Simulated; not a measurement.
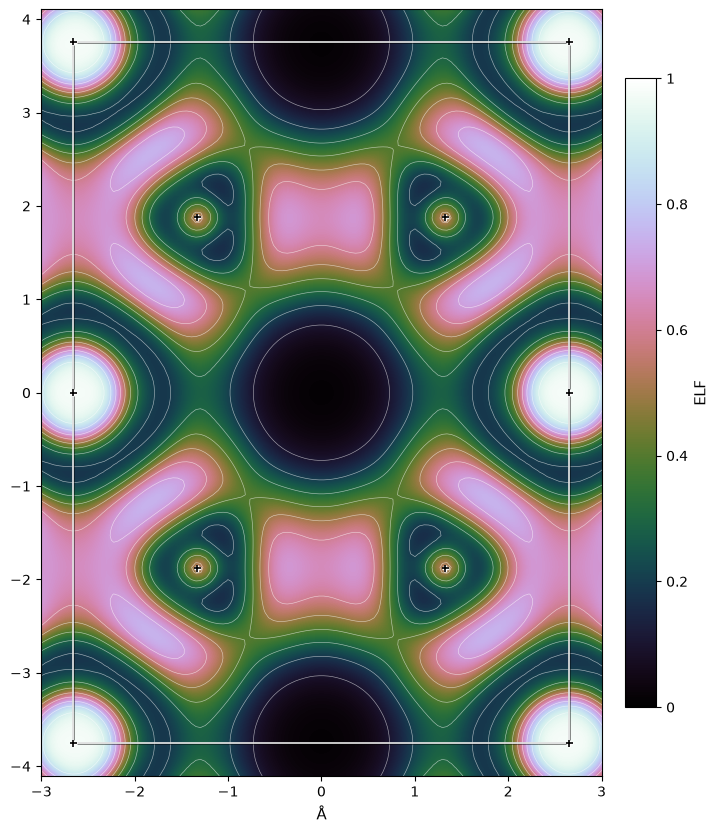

The electron localisation function on a plane through atoms (crosses mark nuclei in the plane).

Level of theory: DFT PBEsol, scalar-relativistic, plane waves, PAW.

Candidates:
A. Co3Si6F (slab), a = 3.76 Å, b = 3.76 Å, c = 25.64 Å, α = 90.00°, β = 90.00°, γ = 90.00°. Computed without spin polarisation.
B. ScAl3, a = 4.40 Å, b = 4.40 Å, c = 4.40 Å, α = 90.00°, β = 90.00°, γ = 90.00°. Space group Pm-3m; a structure from a database of computed crystals, not necessarily the ambient phase; changed on purpose from its base cell (strain +0.080 along x and y, +0.080 along z, atoms carried along); computed pressure about −13 GPa in this cell.
C. CoSi2, a = 5.31 Å, b = 5.31 Å, c = 5.31 Å, α = 90.00°, β = 90.00°, γ = 90.00°. Space group Fm-3m; computed without spin polarisation.

> Which system is this?

Candidate C: CoSi2 on the (110) plane of the conventional cell, which holds Co and Si. Co–Si (2.30 Å): the ELF peaks at about 0.75 in the valence shell of Si, 0.9 Å from its nucleus, and is about 0.50 at the midpoint.

Wall-clock times: PBEsol single point (4 atoms), 3.7 s on 2 threads of Arm Neoverse V2; PBEsol cell relaxation (3 atoms), 44 s on one thread of AMD EPYC 7R43 (Zen 3); PBEsol relaxation (10 atoms), 97 s on 2 threads of Intel Xeon 6975P-C (Granite Rapids). This isn't a like-for-like benchmark. The hosts were shared with other jobs. The program was a development build.
